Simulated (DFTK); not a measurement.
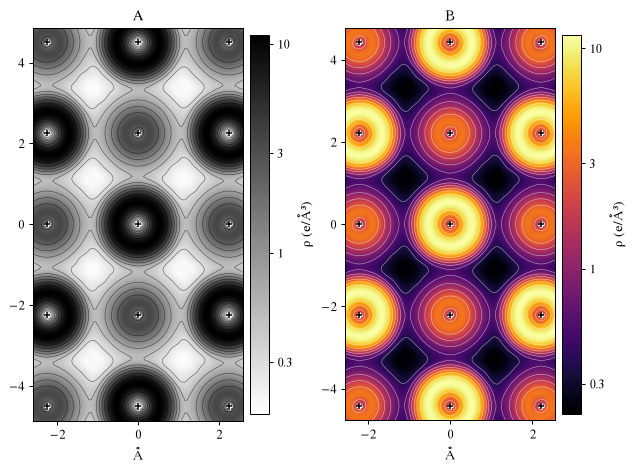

The valence charge density (pseudo) of 2 systems, each on a plane through atoms (crosses mark nuclei in the plane).

Level of theory: Kohn-Sham DFT of a periodic cell, r2SCAN, sg15-PBE-1.2 in DFTK 0.8.2.

System 1: HfN, the (100) plane of the conventional cell. Space group Fm-3m; computed pressure about −7 GPa in this cell.

```
Hf N
1.0
     4.51200    0.00000    0.00000
     0.00000    4.51200    0.00000
     0.00000    0.00000    4.51200
Hf N
4 4
Direct
  0.00000 0.00000 0.00000
  0.50000 0.50000 0.00000
  0.50000 0.00000 0.50000
  0.00000 0.50000 0.50000
  0.50000 0.00000 0.00000
  0.00000 0.50000 0.00000
  0.00000 0.00000 0.50000
  0.50000 0.50000 0.50000
```

System 2: TaN, the (001) plane of the conventional cell. Space group Fm-3m; a cell that goes back to a database of computed crystals (as listed there, or changed since), not necessarily the ambient phase; computed pressure about −16 GPa in this cell.

```cif
data_structure
_symmetry_space_group_name_H-M 'P 1'
_symmetry_Int_Tables_number 1
_cell_length_a 4.4226
_cell_length_b 4.4226
_cell_length_c 4.4226
_cell_angle_alpha 90.000
_cell_angle_beta 90.000
_cell_angle_gamma 90.000
_cell_volume 86.51
loop_
_atom_site_label
_atom_site_type_symbol
_atom_site_fract_x
_atom_site_fract_y
_atom_site_fract_z
_atom_site_occupancy
Ta1 Ta 0.50000 0.00000 0.00000 1
Ta2 Ta 0.00000 0.50000 0.00000 1
Ta3 Ta 0.00000 0.00000 0.50000 1
Ta4 Ta 0.50000 0.50000 0.50000 1
N1 N 0.00000 0.00000 0.00000 1
N2 N 0.50000 0.50000 0.00000 1
N3 N 0.50000 0.00000 0.50000 1
N4 N 0.00000 0.50000 0.50000 1
```

**Match each panel to its system.**

Panel A is system 1, HfN: the plane holds Hf and N. Hf–N (2.26 Å): ρ is about 0.54 e/Å³ halfway. Panel B is system 2, TaN: the plane holds Ta and N. Ta–N (2.21 Å): ρ at the midpoint is about 0.59 e/Å³.

Wall time of the runs with 2 atoms in the input: r2SCAN single point, 6.1 min; r2SCAN band structure, 6.6 min. They ran on one thread of Intel Xeon Platinum 8375C (Ice Lake). Launch command: `julia --threads=1 run.jl`. This isn't a like-for-like benchmark. The hosts were shared, so the times are rough.
